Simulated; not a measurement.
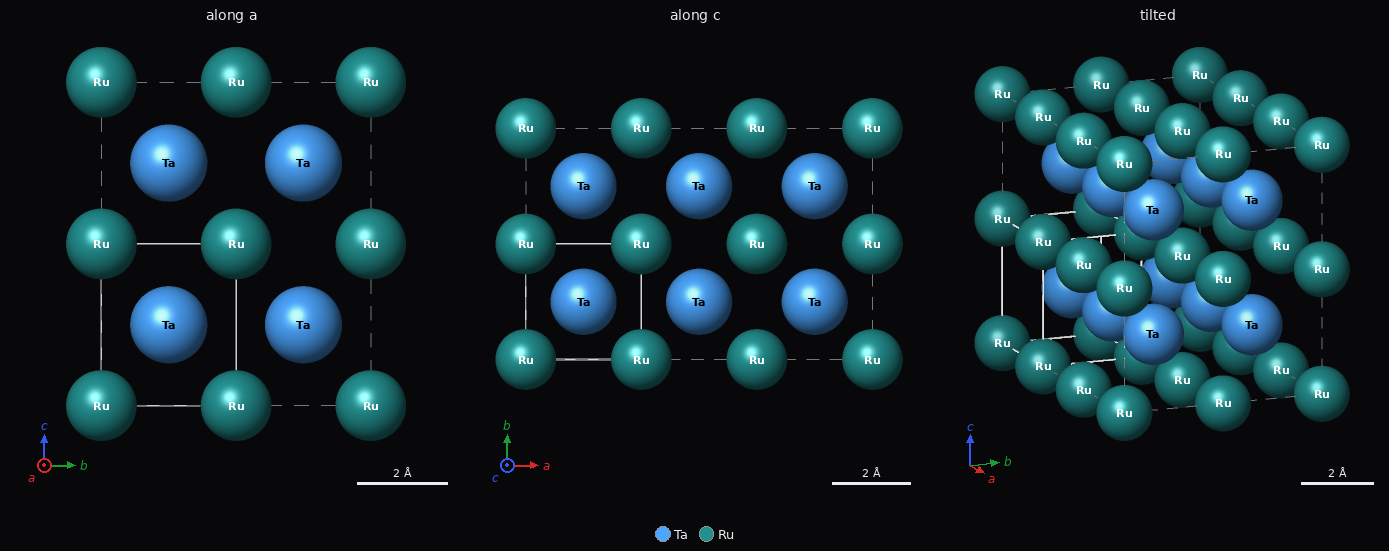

Figure: spheres-only view along the a axis, along the c axis and slightly off an axis. The solid frame is a single conventional unit cell within a 3×2×2 block.

Formula: TaRu. Space group: P4/mmm (No. 123). Lattice: primitive tetragonal. It has 2 atoms to the cell (1 Ta, 1 Ru). Ta is linked to eight Ru and four Ta in a distorted cuboctahedral arrangement (about 2.8 Å to Ru, 3.0 Å to Ta). The Ru atoms are each bonded to eight Ta and four Ru in a distorted cuboctahedral arrangement (about 2.8 Å to Ta, 3.0 Å to Ru). Not all metal-metal contacts are counted.

Provenance: a structure as deposited in the Crystallography Open Database. The cell was then strained or its atoms displaced on purpose. It was run through an electronic-structure code as a DFT input.

The PBE single point behind this (2 atoms in its input) needed 8.3 s on one thread of Intel Xeon Platinum 8375C (Ice Lake), with a peak memory of 0.51 GiB. The host was shared with other jobs. The program was a development build.
